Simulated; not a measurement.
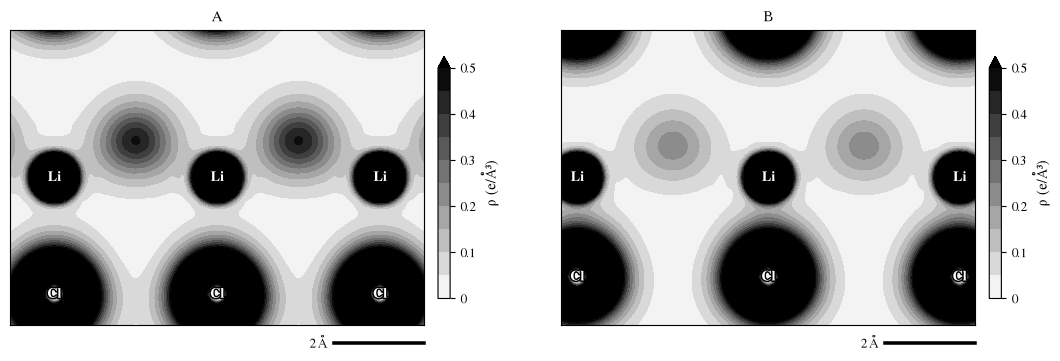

LiCl. The valence electron density of two cells that differ in size and shape, on the (010) plane of each (indices in the axes of the calculation cell), at one length scale and on one colour scale; one has 19.4 and the other 22.8 Å³ an atom.

Level of theory: DFT PBEsol, scalar-relativistic, plane waves, PAW.

### Which panel shows the smaller cell, and what does the compression change?

Panel A is the smaller cell, by 15 % in volume. From the larger cell to the smaller, one Li–Cl contact goes from 2.21 to 2.59 Å, and the density at its midpoint from 0.44 to 0.21 e/Å³; the pressure goes from −1.5 to 2.1 GPa; the Kohn–Sham gap goes from 5.4 eV to 5.6 eV.

Of two timed runs behind this (PBEsol single point; inputs of 4 atoms), the shorter took 8.6 s of wall time and the longer 11 s, on one thread of Arm Neoverse N1. The hosts were shared, so the times are rough. The program was a development build.
